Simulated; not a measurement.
**TaN: density, localisation and related maps**

The calculation's input:

```
crystal:
  lattice:
    - [2.93799999999, 0.0, 0.0]
    - [-1.469, 2.54438263631, 0.0]
    - [0.0, 0.0, 2.883]
  atoms:
    - { symbol: Ta, position: [0.0, 0.0, 0.5] }
    - { symbol: "N", position: [0.666666666667, 0.333333333333, 0.0] }
kpoints:
  mp_grid: { grid: [12, 12, 12] }
scf:
  occupations: { method: fermi_dirac, width: 0.08 }
hamiltonian:
  xc: r2scan
  pseudopotentials: { kind: paw }
relax:
  f_tol: 0.002
  max_steps: 80
  cell: {}
output:
  forces: true
  stress: true
  write_density: true
  write_potential: true
  elf: true
  volumetric_format: npy
```

Launched as:

```sh
dft run input.yaml --threads 1 --pin off --max-ram 3072MiB --backend cpu --events-out ev --progress --plain --runs-dir out
```

Below, planes, directions and counts refer to the conventional cell (a = 2.94 Å, b = 2.94 Å, c = 2.88 Å, α = 90.00°, β = 90.00°, γ = 120.00°).

Space group P-6m2.

These are results of DFT, r2SCAN, PAW with the program's default frozen-core files, scalar-relativistic; relaxation of cell and atoms, not measurements.

In a PAW calculation such maps are meaningful between the atoms, not at the nuclei.

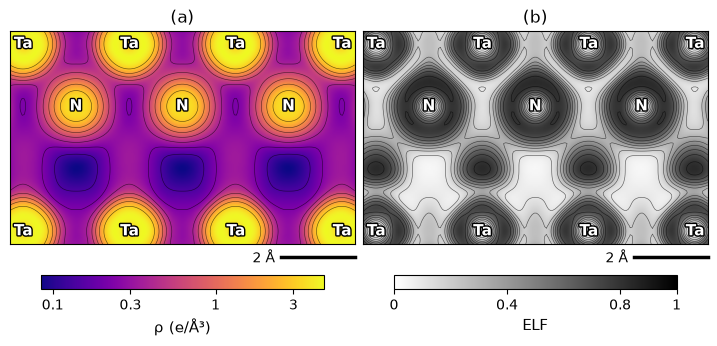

Figure 1. (a) valence electron density; (b) ELF on the (110) plane of the conventional cell.

What does the map show?

Answer. Atoms in the plane: Ta and N.
Ta–N (2.23 Å): ρ is about 0.54 e/Å³ halfway; the ELF peaks at about 0.80 in the valence shell of N, 0.7 Å from its nucleus, and is about 0.20 at the midpoint: no shared electron pair shows on this line.
Ta–Ta (2.88 Å): ρ is about 0.28 e/Å³ halfway; the ELF is about 0.25 at the midpoint; no shared electron pair shows on this line.
Between the atoms the lowest density in this plane is 0.08 e/Å³.
The ELF has a maximum of about 0.85 in the space between the atoms, on no atom or two-centre bond.
The features right at Ta lie inside the PAW spheres, where the map follows smoothed inner orbitals and isn't to be read closely.

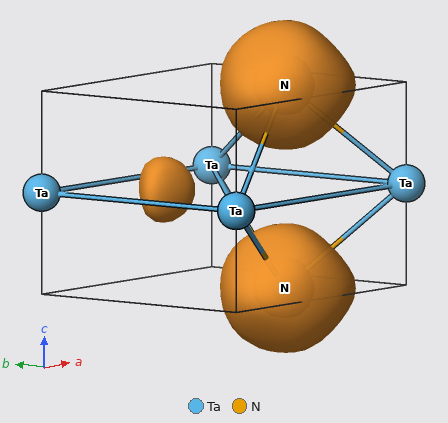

Figure 2. Isosurface of the electron localisation function at 0.65 (orange), seen at an oblique angle. Only the valence region is drawn (cores and ρ < 0.01 e/Å³ removed). Sticks mark near contacts.

Where are the electrons localised?

Answer. At this value the surface marks out one region wrapped around N (its valence shell) and one pocket between the atoms, centred on no nucleus (multi-centre or interstitial), counted in one cell of 2 atoms. Regions shared between cells count once.

Metal or insulator at this level of theory?

Answer. It has no gap at the Fermi level in this calculation; for some compounds with open d or f shells that is a failure of the functional, or of the magnetic order tried, and not a property.

A run of the r2SCAN relaxation behind this (2 atoms in its input) took 33 s on one thread of Arm Neoverse V2, with a peak memory of 0.41 GiB. The host was shared, and the program was a development build.
